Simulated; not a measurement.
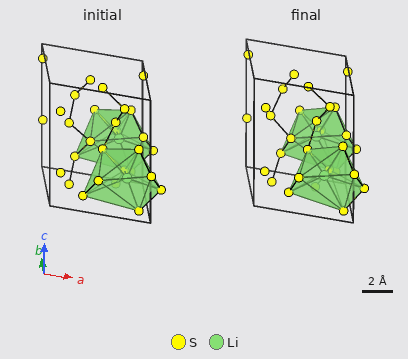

The structure of crystalline LiS18 (set up in C2) (coarse preliminary run) before (left) and after (right) a relaxation, at one scale.

A polyhedral model of the cell of the calculation, seen from a free direction.

Case: 1 Li put on empty site 1 of 2 host cells, relaxed.

Level of theory: DFT PBE+D3(BJ), scalar-relativistic, plane waves, PAW.

The input:
```yaml
crystal:
  lattice:
    - [7.4637949957, 0.0, 0.0]
    - [-3.7318974978, 6.4638360749, 0.0]
    - [0.0, 0.0, 8.7587501092]
  atoms:
    - { symbol: S, position: [0.1149309629, 0.1149309629, 0.25] }
    - { symbol: S, position: [0.1149309629, 0.1149309629, 0.75] }
    - { symbol: S, position: [0.4570365351, 0.6906549535, 0.368692221] }
    - { symbol: S, position: [0.4570365351, 0.6906549535, 0.868692221] }
    - { symbol: S, position: [0.6906549535, 0.4570365351, 0.131307779] }
    - { symbol: S, position: [0.6906549535, 0.4570365351, 0.631307779] }
    - { symbol: S, position: [0.8850690371, 0.0, 0.0833333333] }
    - { symbol: S, position: [0.8850690371, 0.0, 0.5833333333] }
    - { symbol: S, position: [0.2336184184, 0.5429634649, 0.0353588877] }
    - { symbol: S, position: [0.2336184184, 0.5429634649, 0.5353588877] }
    - { symbol: S, position: [0.3093450465, 0.7663815816, 0.2020255543] }
    - { symbol: S, position: [0.3093450465, 0.7663815816, 0.7020255543] }
    - { symbol: S, position: [0.5429634649, 0.2336184184, 0.4646411123] }
    - { symbol: S, position: [0.5429634649, 0.2336184184, 0.9646411123] }
    - { symbol: S, position: [0.7663815816, 0.3093450465, 0.2979744457] }
    - { symbol: S, position: [0.7663815816, 0.3093450465, 0.7979744457] }
    - { symbol: S, position: [0.0, 0.8850690371, 0.4166666667] }
    - { symbol: S, position: [0.0, 0.8850690371, 0.9166666667] }
    - { symbol: Li, position: [0.7666666667, 0.0, 0.3333333333] }
basis:
  ecutwfc: 420
kpoints:
  mp_grid: { grid: [3, 3, 2] }
hamiltonian:
  xc: pbe
  dispersion: d3bj
scf:
  occupations: { method: gaussian, width: 0.1 }
output:
  forces: true
  stress: true
  eigenvalues: true
relax:
  adjacent_minimum: "off"
  f_tol: 0.0325
  max_steps: 70
  cell: { stress_tol: 0.24 }
```

Launched with:
```bash
dft run input.yaml --threads 2 --pin off --max-ram 5120MiB --backend cpu --events-out ev --progress --plain --runs-dir out
```

### What changed between the two?

Over 13 accepted moves (15 points after the start) the energy falls by 29.4 meV per atom. Largest force component: 0.54 eV/Å at the start, 0.025 eV/Å at the end. Pressure: 2.02 GPa at the start and 0.00 GPa at the end. The line search rejected the trial step at point 10 of the run, counted from 0. The SCF was repeated once at an unchanged geometry on a basis and grid sized afresh for the cell, which shifted the energy by less than 0.05 meV per atom at most. The atom that moves furthest relative to the cell is Li19 (0.43 Å along −a). Largest moves by element: Li 0.43 Å, S 0.39 Å. Cell: a = b 7.464 → 7.383 Å (−1.1 %), c 8.759 → 9.090 Å (+3.8 %), α 90.0° → 89.7°. Volume +1.6 %. Near-neighbour distances that change, for instance: S11–Li19 3.172 → 2.635 Å, S17–Li19 2.407 → 2.804 Å, S7–Li19 2.361 → 2.711 Å, S15–Li19 2.331 → 2.494 Å. Among the angles between lasting bonds that change: S3–Li19–S15 120.5° → 144.1°, S11–S3–Li19 92.0° → 69.0°, S7–Li19–S8 136.0° → 117.7°. The space group stays C2 (No. 5). Cost: 4.2 min on 2 threads of Arm Neoverse V1, with other jobs on the host, peak memory 0.75 GiB.
